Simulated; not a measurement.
**Geometry relaxation, with input and output: TaN (part 1 of 3)**

- system: TaN (slab, 32 atoms in the cell)
- method: DFT PBE+D3(BJ), scalar-relativistic, plane waves, PAW, no spin polarisation

The structure derives from an entry of the Crystallography Open Database. The input holds or restrains some coordinates. It belongs to a series of runs on one base structure; here: clean slab, lower planes held.

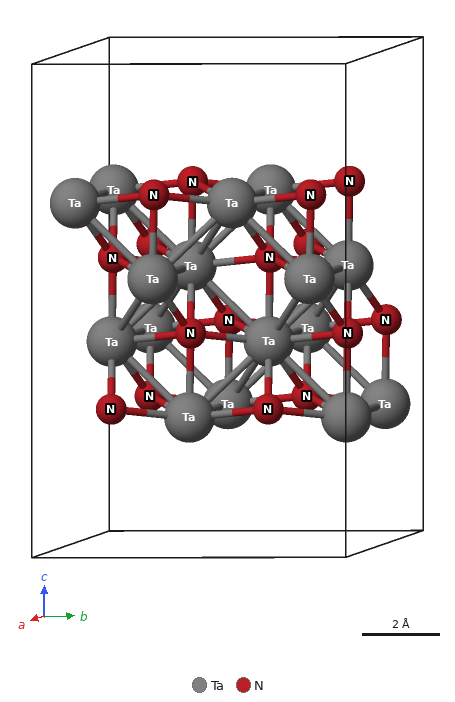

The input geometry (ball-and-stick view of the cell of the calculation, with the vacuum cut short, seen slightly off an axis). An atom can appear more than once, as a periodic image.

## Input
```yaml
crystal:
  lattice:
    - [5.8570264689, 0.0, 0.0]
    - [-2.9285132344, 7.676225948, 0.0]
    - [0.0, 0.0, 22.028017262]
  atoms:
    - { symbol: Ta, position: [0.2159659585, 0.9319319171, 0.3631738574] }
    - { symbol: Ta, position: [0.2159659585, 0.4319319171, 0.3631738574] }
    - { symbol: Ta, position: [0.7159659585, 0.9319319171, 0.3631738574] }
    - { symbol: Ta, position: [0.7159659585, 0.4319319171, 0.3631738574] }
    - { symbol: "N", position: [0.8591591502, 0.7183183005, 0.3775766093] }
    - { symbol: "N", position: [0.8591591502, 0.2183183005, 0.3775766093] }
    - { symbol: "N", position: [0.3591591502, 0.7183183005, 0.3775766093] }
    - { symbol: "N", position: [0.3591591502, 0.2183183005, 0.3775766093] }
    - { symbol: Ta, position: [0.0751251088, 0.6502502175, 0.4495903685] }
    - { symbol: Ta, position: [0.0751251088, 0.1502502175, 0.4495903685] }
    - { symbol: Ta, position: [0.5751251088, 0.6502502175, 0.4495903685] }
    - { symbol: Ta, position: [0.5751251088, 0.1502502175, 0.4495903685] }
    - { symbol: "N", position: [0.7183183005, 0.436636601, 0.4639931204] }
    - { symbol: "N", position: [0.7183183005, 0.936636601, 0.4639931204] }
    - { symbol: "N", position: [0.2183183005, 0.436636601, 0.4639931204] }
    - { symbol: "N", position: [0.2183183005, 0.936636601, 0.4639931204] }
    - { symbol: Ta, position: [0.934284259, 0.368568518, 0.5360068796] }
    - { symbol: Ta, position: [0.934284259, 0.868568518, 0.5360068796] }
    - { symbol: Ta, position: [0.434284259, 0.368568518, 0.5360068796] }
    - { symbol: Ta, position: [0.434284259, 0.868568518, 0.5360068796] }
    - { symbol: "N", position: [0.5774774507, 0.1549549014, 0.5504096315] }
    - { symbol: "N", position: [0.5774774507, 0.6549549014, 0.5504096315] }
    - { symbol: "N", position: [0.0774774507, 0.1549549014, 0.5504096315] }
    - { symbol: "N", position: [0.0774774507, 0.6549549014, 0.5504096315] }
    - { symbol: Ta, position: [0.7934434093, 0.0868868185, 0.6224233907] }
    - { symbol: Ta, position: [0.7934434093, 0.5868868185, 0.6224233907] }
    - { symbol: Ta, position: [0.2934434093, 0.0868868185, 0.6224233907] }
    - { symbol: Ta, position: [0.2934434093, 0.5868868185, 0.6224233907] }
    - { symbol: "N", position: [0.436636601, 0.8732732019, 0.6368261426] }
    - { symbol: "N", position: [0.436636601, 0.3732732019, 0.6368261426] }
    - { symbol: "N", position: [0.936636601, 0.8732732019, 0.6368261426] }
    - { symbol: "N", position: [0.936636601, 0.3732732019, 0.6368261426] }
basis:
  ecutwfc: 420
kpoints:
  mp_grid: { grid: [4, 3, 1] }
hamiltonian:
  xc: pbe
  dispersion: d3bj
scf:
  occupations: { method: gaussian, width: 0.1 }
output:
  forces: true
  eigenvalues: true
  write_density: true
  write_potential: true
  elf: true
  volumetric_format: npy
relax:
  adjacent_minimum: "off"
  f_tol: 0.03
  max_steps: 70
  constraints: [{ sites: [0, 1, 2, 3, 4, 5, 6, 7, 8, 9, 10, 11, 12, 13, 14, 15] }]
efield:
  axis: 3
  dipole_correction: true
  ramp_width: 0.04
```

Hardware: 4 threads of Arm Neoverse V2, 24 GiB of memory available, shared host.

Launched with:
```bash
dft run input.yaml --threads 4 --pin off --max-ram 10240MiB --backend cpu --events-out ev --progress --plain --runs-dir out
```

## Output
```
Warning: crystal.symmetry: narrowed to the stabiliser of the k-point mesh — unitary ops 8 → 4; excluded 4 operations that carry a point of the 4×3×1 mesh (shift [0, 0, 0]) off the mesh (the run samples exactly the mesh kpoints.mp_grid names, as under crystal.symmetry.detect: false, and its converged state has the mesh's symmetry, not the crystal's; ε∞, the Born charges and the force constants of a linear response (`dielectric:` by the response, `phonons.method: dfpt`) are averaged over those of the crystal's operations that the state keeps within a tolerance, where `mesh_tensors`, `unaveraged_element` or `gamma_mean_max_change_ev_ang2` stands beside them; a row that `dielectric.field_direction` solves alone is averaged likewise, with nothing beside; a Γ-centred mesh of equal divisions is mapped onto itself by every operation and keeps the whole group, as does a half-shifted one under kpoints.further_shifts: images)
Engine: dft, aarch64-unknown-linux-gnu
Pseudopotentials: kind: paw
Pseudopotential: Ta, paw, valence charge 13, recommended cutoff 420 eV (normal), Ta.paw
Pseudopotential: N, paw, valence charge 5, recommended cutoff 420 eV (normal), N.paw
Functional definition: PBE
  parameter kappa = 0.804
  parameter beta = 0.06672455060314922
  exchange = pbe_x(kappa = kappa, mu = beta*pi^2/3)
  correlation = pbe_c(beta = beta)
Crystal: 32 atoms, lattice volume = 990.377 Å³
Basis set: ecut = 420 eV, 19389 PW (Γ), exchange–correlation on 80×120×300 points (8 copies of the dense FFT grid, shifted against one another)
Bands: 176, of which v1, the nominal top of the filled ones, is band 144 counted from 1 (143 counted from 0)
Symmetry: 4 space group operations
k-points: 7 of 12 (time reversal used)
Non-local potential: Ta, projectors of the file, l = 0: 3, l = 1: 2, l = 2: 2, l = 3: 1
Non-local potential: N, projectors of the file, l = 0: 2, l = 1: 2, l = 2: 1
PAW form: soft (Blöchl's): semilocal exchange-correlation on the pseudo side does not see the compensation charge
PAW one-centre angular grid: Ta, 590 points (default); XC on 64 Gauss nodes
PAW one-centre angular grid: N, 110 points (default); XC on 64 Gauss nodes
Initial density: superposition of atomic densities (neutral atoms: chi_scale 0, normalization atom), corrected by the library's trained network
Initial wavefunctions: pseudopotential atomic-orbital guess
Functional: x = pbe(κ = 0.804, μ = 0.2195149727645171), c = pbe(β = 0.06672455060314922)
SCF iter   1: F=—  HF=-165089.130423 eV  |F-HF|=—  |Δ(HF+E_count)|=         —  Δρ=6.43e-3  dr2=1.06e0  ethr=1.77e-3  p=-0.046 e·Å  D=-8.33e-3 V/Å  ΔV_dip=0.18 eV  dr2_dipole=5.71e-1  V_vac-E_F(+/−)=3.98/3.80 eV  ⟨swp⟩=9.7  Hψ=6588  notcnv=0  defer=7
efield: sawtooth ramp at fractional position 0.9800 (placed from the atoms, in the widest stretch of the axis that holds none; the zero of the levels goes with the place), width 0.0400; the density the first Hamiltonian is built on has a dipole p = -0.046 e·Å; the dipole correction subtracts the counter field D = -8.33e-3 V/Å, which shifts the + side's vacuum level by +0.18 eV against the − side's; the planar-averaged density in the ramp window peaks in size at 3.5e-5 e/Å³
preconditioner: auto → LDOS  [metal: Δε(μ)=0.018 eV  Ē_g=8.427 eV  σ=0.100 eV  W_gap=0.10  n_scr=172 (ndim 8)  ℏωp=14.9 eV  f_vac=0.568  D(μ)=20.11/eV (n_scr^D=124)  β→1.0]
SCF iter   2: F=—  HF=-165089.065350 eV  |F-HF|=—  |Δ(HF+E_count)|=   6.51e-2  Δρ=3.08e-3  dr2=3.99e-1  ethr=3.70e-4  p=0.082 e·Å  D=1.50e-2 V/Å  ΔV_dip=-0.33 eV  dr2_dipole=9.79e-2  V_vac-E_F(+/−)=3.71/4.04 eV  ⟨swp⟩=3.0  Hψ=1893  notcnv=0  defer=158
SCF iter   3: F=—  HF=-165089.080181 eV  |F-HF|=—  |Δ(HF+E_count)|=   1.48e-2  Δρ=1.62e-3  dr2=8.24e-2  ethr=1.39e-4  p=0.073 e·Å  D=1.33e-2 V/Å  ΔV_dip=-0.29 eV  dr2_dipole=1.89e-2  V_vac-E_F(+/−)=3.74/4.03 eV  ⟨swp⟩=2.0  Hψ=1577  notcnv=0  defer=158
SCF iter   4: F=—  HF=-165089.066712 eV  |F-HF|=—  |Δ(HF+E_count)|=   1.35e-2  Δρ=5.94e-4  dr2=1.61e-2  ethr=2.86e-5  p=0.098 e·Å  D=1.80e-2 V/Å  ΔV_dip=-0.40 eV  dr2_dipole=4.79e-3  V_vac-E_F(+/−)=3.70/4.10 eV  ⟨swp⟩=2.1  Hψ=1535  notcnv=0  defer=158
SCF iter   5: F=—  HF=-165089.066895 eV  |F-HF|=—  |Δ(HF+E_count)|=   1.83e-4  Δρ=2.13e-4  dr2=1.47e-3  ethr=5.59e-6  p=0.107 e·Å  D=1.96e-2 V/Å  ΔV_dip=-0.43 eV  dr2_dipole=2.16e-4  V_vac-E_F(+/−)=3.69/4.12 eV  ⟨swp⟩=2.0  Hψ=1457  notcnv=0  defer=141
SCF iter   6: F=—  HF=-165089.067133 eV  |F-HF|=—  |Δ(HF+E_count)|=   2.38e-4  Δρ=7.92e-5  dr2=1.67e-4  ethr=5.10e-7  p=0.110 e·Å  D=2.02e-2 V/Å  ΔV_dip=-0.44 eV  dr2_dipole=1.15e-5  V_vac-E_F(+/−)=3.69/4.13 eV  ⟨swp⟩=2.3  Hψ=1559  notcnv=0  defer=141
SCF iter   7: F=-165089.067210 eV  HF=-165089.067206 eV  |F-HF|=4.30e-6  |Δ(HF+E_count)|=   7.25e-5  Δρ=4.15e-5  dr2=2.12e-5  ethr=7.81e-9  p=0.112 e·Å  D=2.05e-2 V/Å  ΔV_dip=-0.45 eV  dr2_dipole=2.47e-7  V_vac-E_F(+/−)=3.69/4.14 eV  ⟨swp⟩=28.0  Hψ=14887  notcnv=0
SCF 1 converged in 7 iterations: F = -165089.067210 eV  dr2 = 2.12e-5
  greatest PAW one-centre occupation: 0.999 electrons in one spin orbital (limit 2), on the Ta atom at site 11 (counted from 0), in its partial waves of l = 0
relax step   1: F+E_penalty+E_count = -165089.06720985 eV  Δ(F+E_penalty+E_count) = +0.000e0 eV  max|allowed force component| = 1.498e0 eV/Å  Δτ_max = 0.0000 Å  (7 SCF iters, dr2 threshold 2.25e-5 eV, accepted)
Initial density: handed on by an earlier stage of this run
Initial wavefunctions: those handed on with the density
iter 1 solved again at ethr=2.15e-4 eV; its pass at ethr=3.10e-3 eV (dr2=6.18e-1 eV) is discarded
SCF iter   1: F=—  HF=-165089.723325 eV  |F-HF|=—  |Δ(HF+E_count)|=         —  Δρ=5.28e-3  dr2=5.65e-1  ethr=2.15e-4  p=0.112 e·Å  D=2.05e-2 V/Å  ΔV_dip=-0.45 eV  dr2_dipole=1.61e-1  V_vac-E_F(+/−)=3.67/4.12 eV  ⟨swp⟩=2.0  Hψ=3775  notcnv=0  defer=157
efield: sawtooth ramp at fractional position 0.9800 (handed on by an earlier solve), width 0.0400; the density the first Hamiltonian is built on has a dipole p = 0.112 e·Å; the dipole correction subtracts the counter field D = 2.05e-2 V/Å, which shifts the + side's vacuum level by -0.45 eV against the − side's; the planar-averaged density in the ramp window peaks in size at 4.9e-6 e/Å³
preconditioner: auto → LDOS  [metal: Δε(μ)=0.036 eV  Ē_g=8.488 eV  σ=0.100 eV  W_gap=0.20  n_scr=172 (ndim 8)  ℏωp=14.9 eV  f_vac=0.566  D(μ)=22.27/eV (n_scr^D=138)  β→1.0]
SCF iter   2: F=—  HF=-165089.651400 eV  |F-HF|=—  |Δ(HF+E_count)|=   7.19e-2  Δρ=3.08e-3  dr2=1.62e-1  ethr=1.96e-4  p=0.169 e·Å  D=3.10e-2 V/Å  ΔV_dip=-0.68 eV  dr2_dipole=3.46e-3  V_vac-E_F(+/−)=3.47/4.15 eV  ⟨swp⟩=3.0  Hψ=2282  notcnv=0  defer=157
SCF iter   3: F=—  HF=-165089.615108 eV  |F-HF|=—  |Δ(HF+E_count)|=   3.63e-2  Δρ=7.92e-4  dr2=1.91e-2  ethr=5.62e-5  p=0.155 e·Å  D=2.84e-2 V/Å  ΔV_dip=-0.63 eV  dr2_dipole=3.17e-3  V_vac-E_F(+/−)=3.53/4.16 eV  ⟨swp⟩=2.7  Hψ=2172  notcnv=0  defer=157
SCF iter   4: F=—  HF=-165089.610886 eV  |F-HF|=—  |Δ(HF+E_count)|=   4.22e-3  Δρ=2.18e-4  dr2=1.54e-3  ethr=6.63e-6  p=0.161 e·Å  D=2.94e-2 V/Å  ΔV_dip=-0.65 eV  dr2_dipole=3.25e-4  V_vac-E_F(+/−)=3.51/4.16 eV  ⟨swp⟩=3.4  Hψ=2558  notcnv=0  defer=154
SCF iter   5: F=—  HF=-165089.610801 eV  |F-HF|=—  |Δ(HF+E_count)|=   8.47e-5  Δρ=9.73e-5  dr2=3.59e-4  ethr=5.36e-7  p=0.163 e·Å  D=2.97e-2 V/Å  ΔV_dip=-0.66 eV  dr2_dipole=2.90e-5  V_vac-E_F(+/−)=3.51/4.17 eV  ⟨swp⟩=2.3  Hψ=1818  notcnv=0  defer=154
SCF iter   6: F=-165089.610805 eV  HF=-165089.610833 eV  |F-HF|=2.88e-5  |Δ(HF+E_count)|=   3.25e-5  Δρ=3.63e-5  dr2=4.53e-5  ethr=3.47e-8  p=0.164 e·Å  D=2.99e-2 V/Å  ΔV_dip=-0.66 eV  dr2_dipole=3.11e-6  V_vac-E_F(+/−)=3.51/4.17 eV  ⟨swp⟩=28.3  Hψ=15478  notcnv=0
SCF 2 converged in 6 iterations: F = -165089.610805 eV  dr2 = 4.53e-5
[... from here on the iterations of each SCF are left out, up to the last one ...]
relax step   2: F+E_penalty+E_count = -165089.61080460 eV  Δ(F+E_penalty+E_count) = -5.436e-1 eV  max|allowed force component| = 8.548e-1 eV/Å  Δτ_max = 0.0946 Å  (6 SCF iters, dr2 threshold 1.00e-4 eV, accepted)
efield: sawtooth ramp at fractional position 0.9800 (handed on by an earlier solve), width 0.0400; the density the first Hamiltonian is built on has a dipole p = 0.164 e·Å; the dipole correction subtracts the counter field D = 2.99e-2 V/Å, which shifts the + side's vacuum level by -0.66 eV against the − side's; the planar-averaged density in the ramp window peaks in size at 4.6e-6 e/Å³
preconditioner: auto → LDOS  [metal: Δε(μ)=0.006 eV  Ē_g=8.534 eV  σ=0.100 eV  W_gap=0.03  n_scr=172 (ndim 8)  ℏωp=14.9 eV  f_vac=0.566  D(μ)=22.65/eV (n_scr^D=138)  β→1.0]
SCF 3 converged in 7 iterations: F = -165089.771359 eV  dr2 = 8.72e-6
relax step   3: F+E_penalty+E_count = -165089.77135864 eV  Δ(F+E_penalty+E_count) = -1.606e-1 eV  max|allowed force component| = 3.783e-1 eV/Å  Δτ_max = 0.0697 Å  (7 SCF iters, dr2 threshold 4.57e-5 eV, accepted)
efield: sawtooth ramp at fractional position 0.9800 (handed on by an earlier solve), width 0.0400; the density the first Hamiltonian is built on has a dipole p = 0.165 e·Å; the dipole correction subtracts the counter field D = 3.02e-2 V/Å, which shifts the + side's vacuum level by -0.67 eV against the − side's; the planar-averaged density in the ramp window peaks in size at 4.5e-6 e/Å³
preconditioner: auto → LDOS  [metal: Δε(μ)=0.013 eV  Ē_g=8.528 eV  σ=0.100 eV  W_gap=0.07  n_scr=172 (ndim 8)  ℏωp=14.9 eV  f_vac=0.566  D(μ)=24.04/eV (n_scr^D=146)  β→1.0]
SCF 4 converged in 7 iterations: F = -165089.806859 eV  dr2 = 5.91e-6
relax step   4: F+E_penalty+E_count = -165089.80685911 eV  Δ(F+E_penalty+E_count) = -3.550e-2 eV  max|allowed force component| = 1.938e-1 eV/Å  Δτ_max = 0.0436 Å  (7 SCF iters, dr2 threshold 2.80e-5 eV, accepted)
efield: sawtooth ramp at fractional position 0.9800 (handed on by an earlier solve), width 0.0400; the density the first Hamiltonian is built on has a dipole p = 0.151 e·Å; the dipole correction subtracts the counter field D = 2.76e-2 V/Å, which shifts the + side's vacuum level by -0.61 eV against the − side's; the planar-averaged density in the ramp window peaks in size at 4.3e-6 e/Å³
preconditioner: auto → LDOS  [metal: Δε(μ)=0.009 eV  Ē_g=8.522 eV  σ=0.100 eV  W_gap=0.05  n_scr=172 (ndim 8)  ℏωp=14.9 eV  f_vac=0.565  D(μ)=24.12/eV (n_scr^D=146)  β→1.0]
SCF 5 converged in 5 iterations: F = -165089.811471 eV  dr2 = 2.11e-6
relax step   5: F+E_penalty+E_count = -165089.81147147 eV  Δ(F+E_penalty+E_count) = -4.612e-3 eV  max|allowed force component| = 2.600e-2 eV/Å  Δτ_max = 0.0123 Å  (5 SCF iters, dr2 threshold 7.36e-6 eV, accepted)
iter 1 solved again at ethr=7.76e-10 eV; its pass at ethr=3.10e-3 eV (dr2=2.24e-6 eV) is discarded
SCF iter   1: F=—  HF=-165089.811760 eV  |F-HF|=—  |Δ(HF+E_count)|=         —  Δρ=9.48e-6  dr2=2.22e-6  ethr=7.76e-10  p=0.151 e·Å  D=2.76e-2 V/Å  ΔV_dip=-0.61 eV  dr2_dipole=7.32e-8  V_vac-E_F(+/−)=3.60/4.21 eV  ⟨swp⟩=1.0  Hψ=2898  notcnv=0
efield: sawtooth ramp at fractional position 0.9800 (handed on by an earlier solve), width 0.0400; the density the first Hamiltonian is built on has a dipole p = 0.151 e·Å; the dipole correction subtracts the counter field D = 2.76e-2 V/Å, which shifts the + side's vacuum level by -0.61 eV against the − side's; the planar-averaged density in the ramp window peaks in size at 4.3e-6 e/Å³
preconditioner: auto → LDOS  [metal: Δε(μ)=0.009 eV  Ē_g=8.524 eV  σ=0.100 eV  W_gap=0.05  n_scr=172 (ndim 8)  ℏωp=14.9 eV  f_vac=0.565  D(μ)=24.09/eV (n_scr^D=146)  β→1.0]
SCF iter   2: F=—  HF=-165089.811473 eV  |F-HF|=—  |Δ(HF+E_count)|=   2.87e-4  Δρ=8.83e-6  dr2=9.75e-7  ethr=7.71e-10  p=0.152 e·Å  D=2.77e-2 V/Å  ΔV_dip=-0.61 eV  dr2_dipole=1.17e-9  V_vac-E_F(+/−)=3.60/4.21 eV  ⟨swp⟩=3.0  Hψ=2119  notcnv=0
SCF iter   3: F=—  HF=-165089.811473 eV  |F-HF|=—  |Δ(HF+E_count)|=   8.48e-8  Δρ=3.46e-6  dr2=2.48e-7  ethr=3.39e-10  p=0.152 e·Å  D=2.77e-2 V/Å  ΔV_dip=-0.61 eV  dr2_dipole=9.41e-9  V_vac-E_F(+/−)=3.60/4.21 eV  ⟨swp⟩=2.7  Hψ=2053  notcnv=0
SCF iter   4: F=-165089.811473 eV  HF=-165089.811473 eV  |F-HF|=3.12e-8  |Δ(HF+E_count)|=   7.95e-8  Δρ=1.61e-6  dr2=5.83e-8  ethr=3.47e-11  p=0.152 e·Å  D=2.77e-2 V/Å  ΔV_dip=-0.61 eV  dr2_dipole=1.48e-9  V_vac-E_F(+/−)=3.60/4.21 eV  ⟨swp⟩=16.9  Hψ=10250  notcnv=0
SCF 6 converged in 4 iterations: F = -165089.811473 eV  dr2 = 5.83e-8
relax step   6: F+E_penalty+E_count = -165089.81147283 eV  Δ(F+E_penalty+E_count) = -1.361e-6 eV  max|allowed force component| = 2.593e-2 eV/Å  Δτ_max = 0.0000 Å  (4 SCF iters, accepted)
```

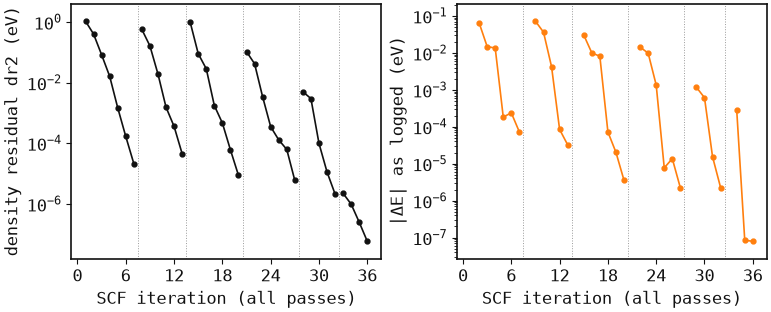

Convergence of the self-consistent field: density residual dr2 and size of the energy change against the SCF iteration. The dotted lines part the SCF passes of the relaxation: geometry steps, rejected trials and re-solves on a re-selected basis. The 6 passes take 4 to 7 iterations each, 36 in all.

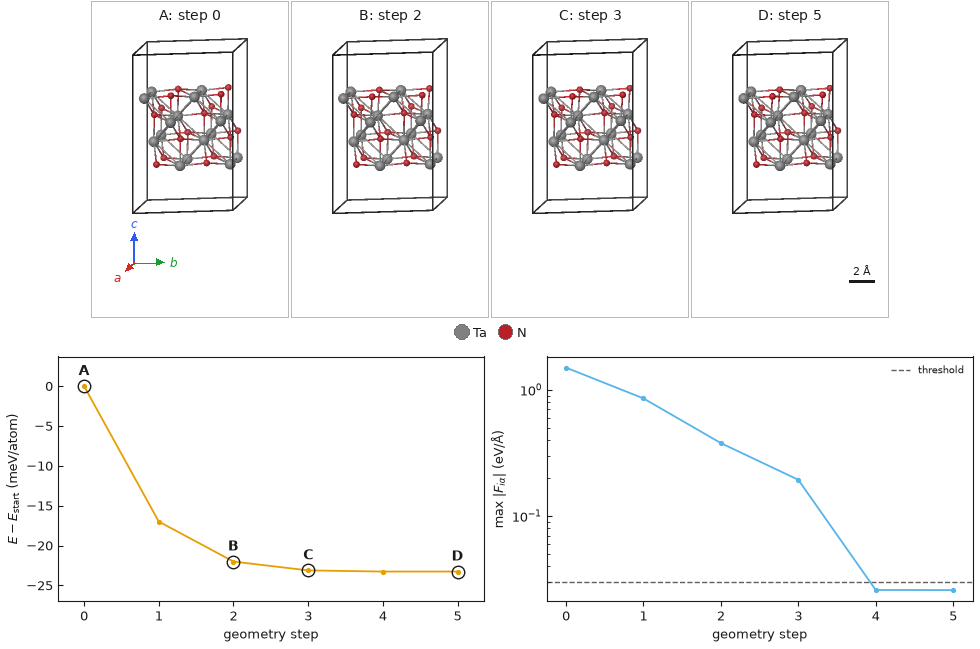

Frames of the restrained relaxation (ball-and-stick view of the cell of the calculation, with the vacuum cut short, seen slightly off an axis) above the curves, on which the letters mark them (the first geometry is step 0 here and step 1 in the log).

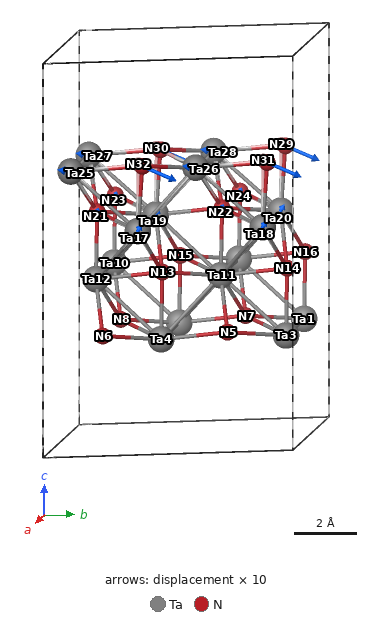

Start (faint) and end (solid) with the displacements as blue arrows, magnified 10 times (ball-and-stick view of the cell of the calculation, with the vacuum cut short, seen slightly off an axis). After 5 geometry steps the energy has fallen by 23.3 meV per atom. Largest force component left free by the constraints: 1.5 eV/Å at the start, 0.026 eV/Å at the end. The largest moves, 0.14 Å, are those of N29, N30, N31 and N32. Largest moves by element: N 0.14 Å, Ta 0.05 Å. The lattice vectors keep their values. Among the contacts that change: Ta25–N32 2.221 → 2.390 Å, Ta25–N29 2.221 → 2.087 Å, Ta17–N32 2.221 → 2.152 Å, Ta17–Ta26 2.929 → 2.879 Å. Among the angles that change: Ta25–N29–Ta27 82.5° → 89.1°, Ta20–N29–Ta25 82.5° → 85.6°, Ta25–N29–Ta28 135.3° → 133.1°. (Atoms are counted from 1 in the order of the input.)
